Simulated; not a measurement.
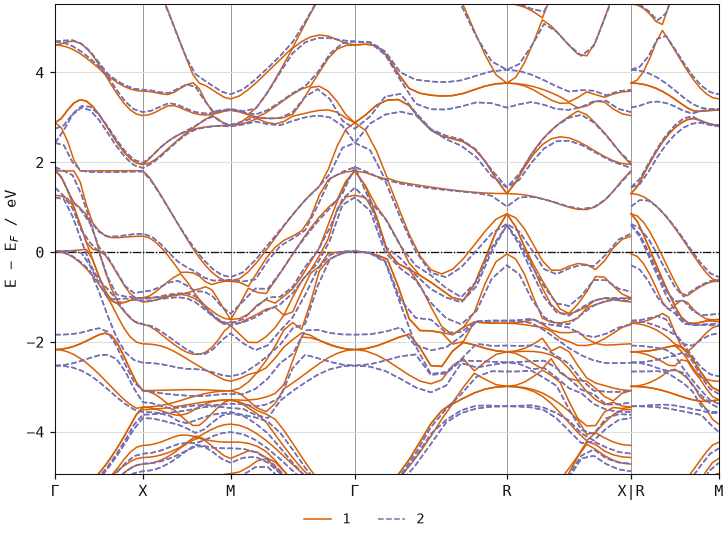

Band structures of HfIr3, space group Pm-3m, 4 atoms in the cell, by two methods on the same cell. Each is counted from its own Fermi level.

> Which curve is which? The methods: LDA, PBE+SOC.

1 is LDA; 2 is PBE+SOC. LDA gives a metal and PBE+SOC gives a metal. Spin-orbit coupling splits levels that are degenerate without it.

Settings. LDA: DFT LDA, scalar-relativistic, plane waves, PAW, no spin polarisation, 10×10×10 k mesh, 420 eV cutoff, Gaussian smearing of 0.1 eV. PBE+SOC: DFT PBE, spin-orbit coupling, plane waves, PAW, 10×10×10 k mesh, 420 eV cutoff.

Cost: of two timed runs behind this (inputs of 4 atoms), the shorter needed 42 s of wall time and the longer 2.7 min, on one thread (processor not recorded). The program was a development build.
